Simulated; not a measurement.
# As (Cmce): further runs

Runs on As. Level: LDA. Tasks: single point, equation of state.

Everything below comes from runs of the program. Logs are shortened: lines on timing, memory, paths and dates and some standing lists are left out, and cuts for length are marked.

### 1 The crystal as given

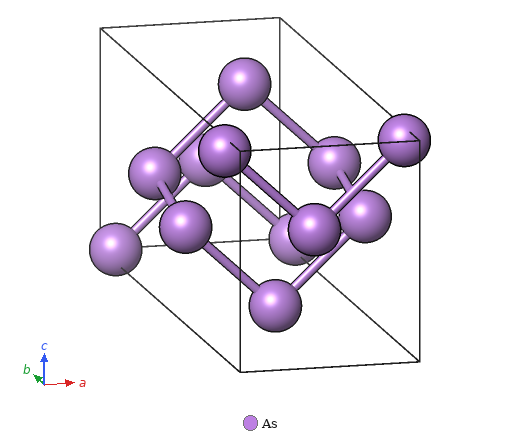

The structure, seen slightly off an axis (arsenic purple).

This isn't the form of As at room conditions, which is rhombohedral.

### 2 Single point, LDA, 21.09 Å³/atom (volume scaled by 0.94)

The input, input.yaml:

```yaml
crystal:
  lattice:
    - [1.7877446484, -5.3877235979, 0.0]
    - [1.7877446484, 5.3877235979, 0.0]
    - [0.0, 0.0, 4.378749906]
  atoms:
    - { symbol: As, position: [0.39, 0.61, 0.56] }
    - { symbol: As, position: [0.89, 0.11, 0.94] }
    - { symbol: As, position: [0.61, 0.39, 0.44] }
    - { symbol: As, position: [0.11, 0.89, 0.06] }
kpoints:
  mp_grid: { grid: [8, 8, 6] }
scf:
  occupations: { method: fermi_dirac, width: 0.05 }
hamiltonian:
  xc: lda
  pseudopotentials: { kind: all_electron, lapw: { basis_error: 0.002 } }
output:
  forces: true
  stress: true
  eigenvalues: true
```

Potentials or basis: all-electron LAPW, scalar-relativistic.

Started as:

```console
> dft run input.yaml --threads 2 --pin off --max-ram 8192MiB --backend cpu --events-out ev --progress --plain --runs-dir out
```

Standard output:

```text
Warning: RAYON_NUM_THREADS=2 ignored (pool sized by the plan → 2); use --threads N
LAPW: plane waves up to 8.740 Å⁻¹, error target 2.0e-3 eV per atom; small_component_spin mean_spin; As in spheres of 1.214 Å, 23 of its electrons in bands, Dirac shells [] (how accurate: hamiltonian.pseudopotentials.lapw.basis_error, Limitations)
Engine: dft, aarch64-unknown-linux-gnu
Pseudopotentials: kind: all_electron
Pseudopotential: As, LAPW, valence charge 23, lapw/all_electron/scalar/gaussian/As, Koelling and Harmon's equation, gaussian nucleus
Functional definition: SPW92
  exchange = slater_x
  correlation = pw_c
Crystal: 4 atoms, lattice volume = 84.351 Å³
Basis set: ecut = 291.04237407442906 eV, 923 PW (Γ), FFT grids on a1+a2, a2, a3, exchange–correlation at level 2
Bands: 56, of which v1, the nominal top of the filled ones, is band 46 counted from 1 (45 counted from 0)
Symmetry: 8 space group operations
Space group: Cmce (ITA 64), of the structure as read, at distance tolerance 4.4e-5 Å
k-points: 84 of 384
Non-local potential: As, projectors of the file, none
Initial density: superposition of atomic densities (chi_scale 0.1, normalization cell)
Initial wavefunctions: plane waves of lowest kinetic energy (no species holds an atomic orbital)
Functional: x = slater, c = lda
iter 1 solved again at ethr=3.73e-4 eV; its pass at ethr=1.00e-1 eV (dr2=3.43e-1 eV) is discarded
SCF iter   1: F=—  HF=-245766.184482 eV  |F-HF|=—  |Δ(HF+E_count)|=         —  Δρ=2.26e-2  dr2=3.44e-1  ethr=3.73e-4  ⟨swp⟩=2.9  Hψ=29347  notcnv=0
preconditioner: auto → Kerker (q_TF=auto, 2.768 Å⁻¹)  [metal: Δε(μ)=0.030 eV  Ē_g=11.526 eV  σ=0.050 eV  W_gap=0.15  n_scr=30 (ndim 8)  ℏωp=18.1 eV  f_vac=0.002  D(μ)=0.43/eV (n_scr^D=0)]
SCF iter   2: F=—  HF=-245766.121551 eV  |F-HF|=—  |Δ(HF+E_count)|=   6.29e-2  Δρ=1.50e-2  dr2=1.84e-1  ethr=3.73e-4  ⟨swp⟩=2.0  Hψ=12952  notcnv=0
iter 3 solved again at ethr=1.91e-5 eV; its pass at ethr=2.00e-4 eV (dr2=1.76e-2 eV) is discarded
SCF iter   3: F=—  HF=-245766.081039 eV  |F-HF|=—  |Δ(HF+E_count)|=   4.05e-2  Δρ=3.65e-3  dr2=1.75e-2  ethr=1.91e-5  ⟨swp⟩=2.0  Hψ=23365  notcnv=0
SCF iter   4: F=—  HF=-245766.071107 eV  |F-HF|=—  |Δ(HF+E_count)|=   9.93e-3  Δρ=1.92e-3  dr2=5.60e-3  ethr=1.91e-5  ⟨swp⟩=2.0  Hψ=12949  notcnv=0
SCF iter   5: F=—  HF=-245766.070539 eV  |F-HF|=—  |Δ(HF+E_count)|=         —  Δρ=7.80e-4  dr2=7.05e-4  ethr=6.09e-6  ⟨swp⟩=2.0  Hψ=12949  notcnv=0
the basis was enlarged: its passes take 193.9 KiB over the memory plan, 2 of 2 planned eigensolver slots
SCF iter   6: F=—  HF=-245766.070386 eV  |F-HF|=—  |Δ(HF+E_count)|=   1.53e-4  Δρ=3.00e-4  dr2=7.84e-5  ethr=7.67e-7  ⟨swp⟩=2.0  Hψ=12951  notcnv=0
SCF iter   7: F=—  HF=-245766.070372 eV  |F-HF|=—  |Δ(HF+E_count)|=   1.32e-5  Δρ=1.15e-4  dr2=1.25e-5  ethr=8.52e-8  ⟨swp⟩=2.0  Hψ=12950  notcnv=0
SCF iter   8: F=—  HF=-245766.070371 eV  |F-HF|=—  |Δ(HF+E_count)|=   1.48e-6  Δρ=2.03e-5  dr2=7.42e-7  ethr=1.36e-8  ⟨swp⟩=2.0  Hψ=12950  notcnv=0
SCF iter   9: F=—  HF=-245766.070371 eV  |F-HF|=—  |Δ(HF+E_count)|=   2.54e-7  Δρ=8.02e-6  dr2=1.41e-7  ethr=8.07e-10  ⟨swp⟩=2.0  Hψ=12951  notcnv=0
SCF iter  10: F=-245766.070371 eV  HF=-245766.070371 eV  |F-HF|=1.39e-8  |Δ(HF+E_count)|=   1.91e-8  Δρ=2.20e-6  dr2=1.78e-8  ethr=1.53e-10  ⟨swp⟩=2.0  Hψ=12951  notcnv=0
SCF 1 converged in 10 iterations: F = -245766.070371 eV  dr2 = 1.78e-8
SCF converged after 10 iterations
Free energy (F): -245766.070371 eV
Harris-Foulkes:  -245766.070371 eV  (|F-HF|=1.39e-8)
Internal energy: -245766.066334 eV  (E = F + TS)
E sigma→0 (E₀):  -245766.068353 eV
Entropy (-TS):   -0.004036 eV (-1.009 meV/atom)
Fermi energy:    11.186181 eV
--- Per-component energies (eV) ---
  E_band       = -5103.413006
  E_kinetic    = 251163.295681
  E_xc         = -8793.721853
  E_electrostatic = -488135.640162  (all electrons and nuclei)
  E_smearing   = -0.004036  (= −TS)
  E_closure    = 0.000000  (closes the sum)
  E_atoms      = -245744.732936  (free atoms, spherical and without spin; not in F)
  Σ components = -245766.070371   (vs F -245766.070371, Δ=0.00e0)
  Basis errors (estimates in eV, not in F): energy 8.1e-4 per atom: plane waves 7.7e-4 (4.6e-4 summed), levels above the bands 9.0e-73, relativity 4.5e-9, radial functions 4.3e-5, core shells 9.0e-10; eigenvalues (radial functions only) 8.9e-7; not estimated: angular momenta, meshes, grids; target (lapw.basis_error) 2.0e-3; muffin-tin radii As 1.214 Å
--- Forces (eV/Å), atoms counted from 1 ---
  atom   1  As     0.00000000     0.37213367    -0.14130976
  atom   2  As     0.00000000     0.37213367     0.14130976
  atom   3  As     0.00000000    -0.37213367     0.14130976
  atom   4  As     0.00000000    -0.37213367    -0.14130976
  max |Σ_I F_I| component: 2.08e-17 eV/Å
--- Stress (GPa, compression-positive) ---
        4.028105       0.000000       0.000000
        0.000000       2.906233       0.000000
        0.000000       0.000000       1.560638
  P = ⅓ Tr σ = 2.8317 GPa (28.317 kbar)
--- Band table (eV; the first three rows and the last of 84) ---
  k-point 0: bands = ["-173.4158", "-173.4154", "-173.4152", "-173.4148", "-117.3520", "-117.3498", "-117.3497", "-117.3495", "-117.3492", "-117.3473", "-117.3454", "-117.3451", "-117.2986", "-117.2970", "-117.2969", "-117.2954", "-25.0090", "-25.0071", "-24.9915", "-24.9540", "-24.9461", "-24.9169", "-24.9163", "-24.9156", "-24.8908", "-24.8820", "-24.8719", "-24.8691", "-24.8583", "-24.8505", "-24.8482", "-24.8399", "-24.8221", "-24.8046", "-24.8011", "-24.7893", "-4.1328", "-1.1328", "1.6787", "4.7339", "5.3504", "6.5787", "8.0102", "8.8023", "9.2461", "10.0777", "13.1676", "13.1981", "13.7531", "14.7701", "16.3037", "16.7784", "18.3861", "18.6207", "19.8569", "19.9247"]
  k-point 1: bands = ["-173.4158", "-173.4155", "-173.4151", "-173.4149", "-117.3520", "-117.3503", "-117.3494", "-117.3492", "-117.3491", "-117.3474", "-117.3454", "-117.3452", "-117.2986", "-117.2974", "-117.2965", "-117.2954", "-25.0071", "-25.0052", "-24.9886", "-24.9550", "-24.9456", "-24.9245", "-24.9159", "-24.9116", "-24.8964", "-24.8763", "-24.8750", "-24.8655", "-24.8539", "-24.8521", "-24.8479", "-24.8389", "-24.8229", "-24.8061", "-24.8032", "-24.7925", "-3.9601", "-1.2667", "1.4249", "4.3750", "5.1470", "7.2530", "8.1710", "9.3197", "9.3371", "9.5991", "13.2680", "13.4258", "13.9719", "14.1632", "15.5016", "16.5628", "17.9646", "18.8611", "19.5849", "20.6117"]
  k-point 2: bands = ["-173.4157", "-173.4156", "-173.4150", "-173.4149", "-117.3517", "-117.3509", "-117.3494", "-117.3492", "-117.3486", "-117.3477", "-117.3454", "-117.3452", "-117.2984", "-117.2978", "-117.2962", "-117.2956", "-25.0028", "-25.0016", "-24.9805", "-24.9595", "-24.9444", "-24.9357", "-24.9132", "-24.9047", "-24.9037", "-24.8848", "-24.8686", "-24.8563", "-24.8562", "-24.8513", "-24.8439", "-24.8359", "-24.8228", "-24.8092", "-24.8075", "-24.8015", "-3.4577", "-1.8319", "1.4017", "3.1459", "5.6584", "7.6792", "8.6085", "9.0803", "9.3956", "10.9685", "12.2635", "13.2194", "13.3297", "14.1950", "15.2292", "16.8714", "17.7814", "19.6452", "19.9856", "21.0729"]
  k-point 83: bands = ["-173.4157", "-173.4157", "-173.4150", "-173.4150", "-117.3514", "-117.3514", "-117.3493", "-117.3493", "-117.3481", "-117.3481", "-117.3453", "-117.3453", "-117.2981", "-117.2981", "-117.2958", "-117.2958", "-25.0002", "-25.0002", "-24.9699", "-24.9699", "-24.9417", "-24.9417", "-24.9109", "-24.9109", "-24.8948", "-24.8948", "-24.8602", "-24.8602", "-24.8518", "-24.8518", "-24.8371", "-24.8371", "-24.8150", "-24.8150", "-24.8102", "-24.8102", "-2.5024", "-2.5024", "1.1346", "1.1346", "9.0056", "9.0056", "9.2766", "9.2766", "10.0756", "10.0756", "12.6528", "12.6528", "13.1741", "13.1741", "13.8991", "13.8991", "18.9460", "18.9460", "19.8385", "19.8385"]
```

Run time: 55 s. Hardware: 2 threads of Arm Neoverse V1, shared host; peak memory 0.73 GiB.

What came out:

| Property | Result |
| --- | --- |
| Free energy | -245766.0704 eV |
| Pressure | 2.8 GPa |
| Largest force | 0.398 eV/Å |
| Band gap on the k mesh | none (metal or under the smearing width) |

### 3 Single point, LDA, 21.54 Å³/atom (volume scaled by 0.96)

Changes to input.yaml since step 2:

```diff
@@ -2,5 +2,5 @@
   lattice:
-    - [1.7877446484, -5.3877235979, 0.0]
-    - [1.7877446484, 5.3877235979, 0.0]
-    - [0.0, 0.0, 4.378749906]
+    - [1.8003348143, -5.4256665635, 0.0]
+    - [1.8003348143, 5.4256665635, 0.0]
+    - [0.0, 0.0, 4.4095871889]
   atoms:
```

Potentials or basis: all-electron LAPW, scalar-relativistic.

Started as:

```console
> dft run input.yaml --threads 2 --pin off --max-ram 8192MiB --backend cpu --events-out ev --progress --plain --runs-dir out
```

It took 54 s on 2 threads of Arm Neoverse V1, shared host; peak memory 0.72 GiB.

It converged, with:

* Free energy: -245766.0921 eV
* Pressure: 1.1 GPa
* Largest force: 0.230 eV/Å
* Band gap on the k mesh: none (metal or under the smearing width)

### 4 Single point, LDA, 21.99 Å³/atom (volume scaled by 0.98)

Changes to input.yaml since step 3:

```diff
@@ -2,5 +2,5 @@
   lattice:
-    - [1.8003348143, -5.4256665635, 0.0]
-    - [1.8003348143, 5.4256665635, 0.0]
-    - [0.0, 0.0, 4.4095871889]
+    - [1.8127513088, -5.4630861361, 0.0]
+    - [1.8127513088, 5.4630861361, 0.0]
+    - [0.0, 0.0, 4.4399990961]
   atoms:
```

Started as:

```console
> dft run input.yaml --threads 2 --pin off --max-ram 8192MiB --backend cpu --events-out ev --progress --plain --runs-dir out
```

Run time: 54 s. Hardware: 2 threads of Arm Neoverse V1, shared host; peak memory 0.72 GiB.

Results (log left out):

```
Free energy            : -245766.0954 eV
Pressure               : -0.5 GPa
Largest force          : 0.131 eV/Å
Band gap on the k mesh : none (metal or under the smearing width)
```

### 5 Single point, LDA, 22.43 Å³/atom

Changes to input.yaml since step 4:

```diff
@@ -2,5 +2,5 @@
   lattice:
-    - [1.8127513088, -5.4630861361, 0.0]
-    - [1.8127513088, 5.4630861361, 0.0]
-    - [0.0, 0.0, 4.4399990961]
+    - [1.825, -5.5, 0.0]
+    - [1.825, 5.5, 0.0]
+    - [0.0, 0.0, 4.47]
   atoms:
```

Started as:

```console
> dft run input.yaml --threads 2 --pin off --max-ram 8192MiB --backend cpu --events-out ev --progress --plain --runs-dir out
```

Run time: 54 s. Hardware: 2 threads of Arm Neoverse V1, shared host; peak memory 0.72 GiB.

Results (log left out):

- Free energy: -245766.0820 eV
- Pressure: -1.9 GPa
- Largest force: 0.192 eV/Å
- Band gap on the k mesh: 0.02 eV, indirect (least direct gap 0.09 eV)

### 6 Single point, LDA, 22.88 Å³/atom (volume scaled by 1.02)

Changes to input.yaml since step 5:

```diff
@@ -2,5 +2,5 @@
   lattice:
-    - [1.825, -5.5, 0.0]
-    - [1.825, 5.5, 0.0]
-    - [0.0, 0.0, 4.47]
+    - [1.8370864449, -5.5364249026, 0.0]
+    - [1.8370864449, 5.5364249026, 0.0]
+    - [0.0, 0.0, 4.4996035117]
   atoms:
```

Potentials or basis: all-electron LAPW, scalar-relativistic.

Started as:

```console
> dft run input.yaml --threads 2 --pin off --max-ram 8192MiB --backend cpu --events-out ev --progress --plain --runs-dir out
```

It took 53 s on 2 threads of Arm Neoverse V1, shared host; peak memory 0.71 GiB.

The run converged. Its results:

| Quantity | Value |
| --- | --- |
| Free energy | -245766.0538 eV |
| Pressure | -3.1 GPa |
| Largest force | 0.318 eV/Å |
| Band gap on the k mesh | 0.05 eV, indirect (least direct gap 0.13 eV) |

### 7 Single point, LDA, 23.33 Å³/atom (volume scaled by 1.04)

Changes to input.yaml since step 6:

```diff
@@ -2,5 +2,5 @@
   lattice:
-    - [1.8370864449, -5.5364249026, 0.0]
-    - [1.8370864449, 5.5364249026, 0.0]
-    - [0.0, 0.0, 4.4996035117]
+    - [1.849015912, -5.572376721, 0.0]
+    - [1.849015912, 5.572376721, 0.0]
+    - [0.0, 0.0, 4.5288225351]
   atoms:
```

Started as:

```console
> dft run input.yaml --threads 2 --pin off --max-ram 8192MiB --backend cpu --events-out ev --progress --plain --runs-dir out
```

Run time: 53 s. Hardware: 2 threads of Arm Neoverse V1, shared host; peak memory 0.71 GiB.

It converged, with:

| Item | Value |
| --- | --- |
| Free energy | -245766.0121 eV |
| Pressure | -4.3 GPa |
| Largest force | 0.448 eV/Å |
| Band gap on the k mesh | 0.08 eV, indirect (least direct gap 0.15 eV) |

### 8 Single point, LDA, 23.78 Å³/atom (volume scaled by 1.06)

Changes to input.yaml since step 7:

```diff
@@ -2,5 +2,5 @@
   lattice:
-    - [1.849015912, -5.572376721, 0.0]
-    - [1.849015912, 5.572376721, 0.0]
-    - [0.0, 0.0, 4.5288225351]
+    - [1.8607934009, -5.6078705233, 0.0]
+    - [1.8607934009, 5.6078705233, 0.0]
+    - [0.0, 0.0, 4.5576693162]
   atoms:
```

Started as:

```console
> dft run input.yaml --threads 2 --pin off --max-ram 8192MiB --backend cpu --events-out ev --progress --plain --runs-dir out
```

Run time: 50 s. Hardware: 2 threads of Arm Neoverse V1, shared host; peak memory 0.71 GiB.

The run converged. Its results:

```yaml
Free_energy: -245765.9583 eV
Pressure: -5.3 GPa
Largest_force: 0.573 eV/Å
Band_gap_on_the_k_mesh: 0.11 eV, indirect (least direct gap 0.18 eV)
```

### 9 Equation of state, LDA

Potentials or basis: all-electron LAPW, scalar-relativistic.

This step only gathers the single runs of the series.

Results:

```
Equilibrium volume                        : 21.84 Å³/atom
Bulk modulus at fixed shape and positions : 74 GPa
Pressure derivative of the bulk modulus   : 4.1
```

Energy against volume, from the lowest point:
```
volume (Å³/atom)  energy (meV/atom)
          21.088               6.25
          21.536               0.82
          21.985               0.00
          22.434               3.33
          22.882              10.39
          23.331              20.82
          23.780              34.27
```

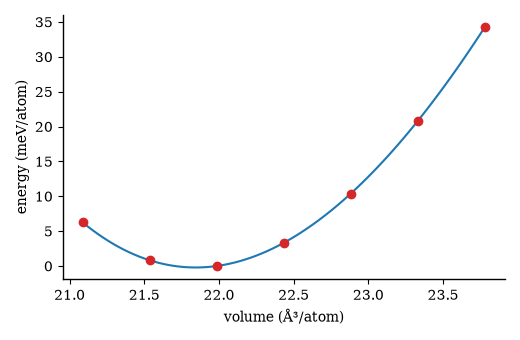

The points and the Birch-Murnaghan fit.

Caveat: the cell was scaled at fixed shape and fractional positions, which overstates the stiffness of a crystal with free parameters, most of all of layers and chains.
